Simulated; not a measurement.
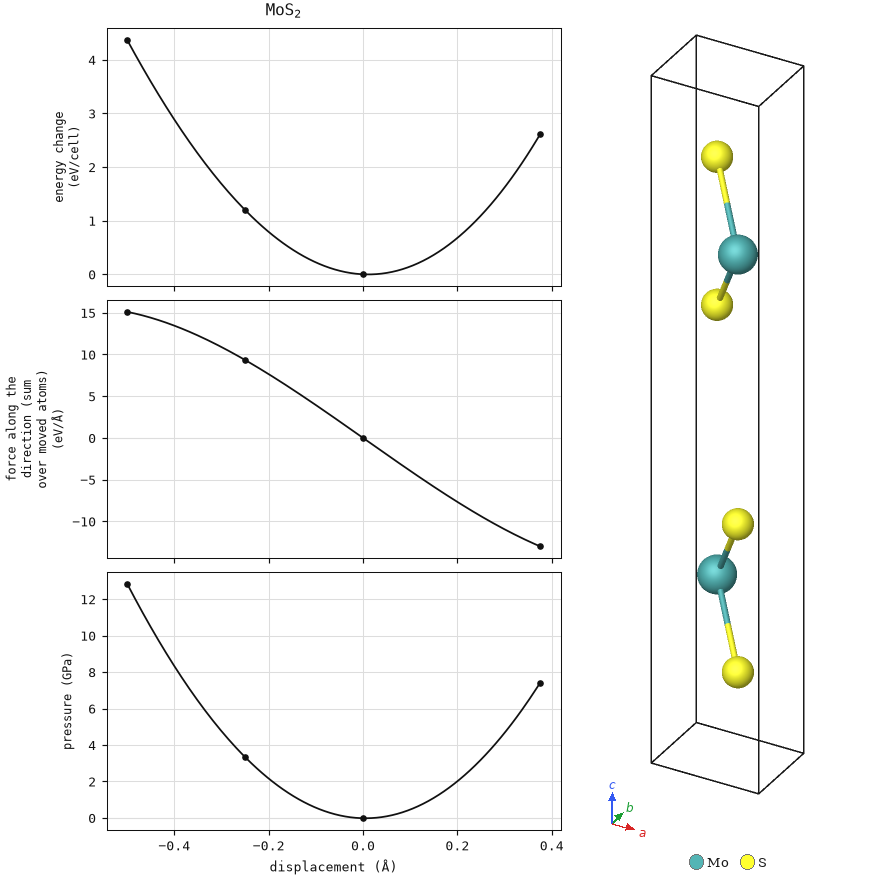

Plotted: energy change, force along the direction (sum over moved atoms) and pressure against displacement for MoS₂, space group P6_3/mmc (No. 194). The cell is drawn beside the plot.

The given structure:
```yaml
crystal:
  lattice:
    - [3.18558, 0.00000, 0.00000]
    - [-1.59279, 2.75880, 0.00000]
    - [0.00000, 0.00000, 14.51045]
  atoms:
    - { symbol: Mo, position: [0.33333, 0.66667, 0.25000] }
    - { symbol: Mo, position: [0.66667, 0.33333, 0.75000] }
    - { symbol: S, position: [0.33333, 0.66667, 0.64232] }
    - { symbol: S, position: [0.66667, 0.33333, 0.14232] }
    - { symbol: S, position: [0.33333, 0.66667, 0.85768] }
    - { symbol: S, position: [0.66667, 0.33333, 0.35768] }
```

Method: all atoms of one element of a crystal moved along a line, all else fixed, by plane-wave density functional theory with PAW datasets, free energies less that of the undisturbed cell, pressure positive in compression; scalar-relativistic. Level: PBE, no spin polarisation.

- wave cutoff: 420 eV
- k mesh: 12×12×2
- occupations: Gaussian
- smearing width: 0.05 eV
- k shift: (0, 0, 0) (mesh steps)
- start: relaxed
- moved element: Mo
- direction: (0, 1, 0) (Cartesian unit vector)

### Does the undistorted structure sit at the bottom of the curve?

Yes: the energy rises on both sides of the starting structure, which is therefore a minimum along this path.

### Read off the course of the force along the direction (sum over moved atoms).

It falls from 15.1 eV/Å at displacement −0.500 Å to −13.0 eV/Å at 0.375 Å, and changes sign near 0.00 Å.

### What does the pressure do across the range?

It goes from 12.8 GPa at displacement −0.500 Å to 7.4 GPa at 0.375 Å, not monotonically, with a low of 0.0 GPa at 0.000 Å.

Note: gap closes along the scan on a mesh chosen for the insulator.

Time and hardware: 4 of the runs behind this (PBE single point; inputs of 6 atoms) took 19 to 58 s of wall time each, on one thread of Intel Xeon at 2.5 GHz (Skylake/Cascade Lake). Launch command: `dft run input.yaml --threads 1 --pin off --max-ram 2560MiB --backend cpu --events-out ev --progress --plain --runs-dir out`. The hosts were shared with other jobs. The program was a development build.
